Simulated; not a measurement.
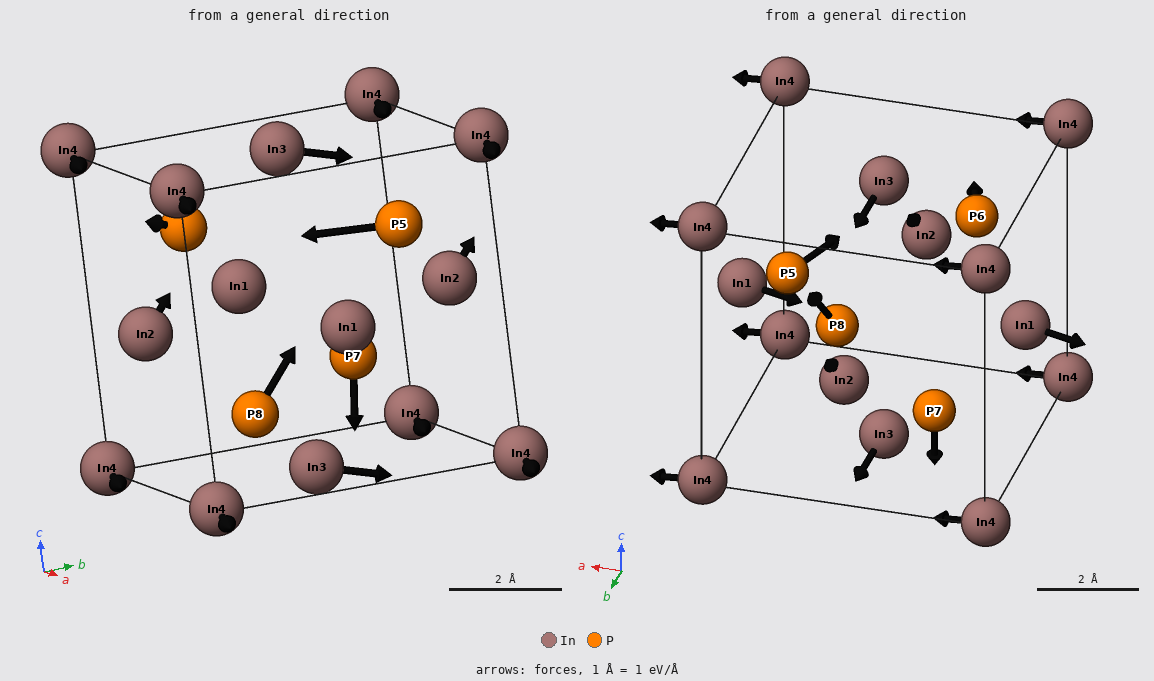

We look at a spheres-only model of the crystal from two general directions. Atoms at the boundary of the simulation cell (the box) are drawn once for each face, edge or corner they touch. The arrows are the computed forces on the atoms.

System: InP. Level of theory: DFT r2SCAN, scalar-relativistic, plane waves, PAW. Settings were E_cut = 500 eV, 6×6×6 k-mesh, Gaussian smearing of 0.05 eV, no spin polarisation.

Could this be the end point of a relaxation?

No. The atoms still feel forces of up to about 1.4 eV/Å, far above a usual threshold of 0.01 to 0.03 eV/Å.

Which atom has the biggest force on it?

P5, about 1.4 eV/Å.

Its origin is a structure as deposited in the Crystallography Open Database. The cell was then strained or its atoms displaced on purpose. A calculation with the program used it as input.

Time and hardware: the r2SCAN single point behind this (8 atoms in its input) took 46 s (wall time) on 2 threads of Intel Xeon 6975P-C (Granite Rapids), with a peak memory of 1.3 GiB. The host was shared, and the program was a development build.
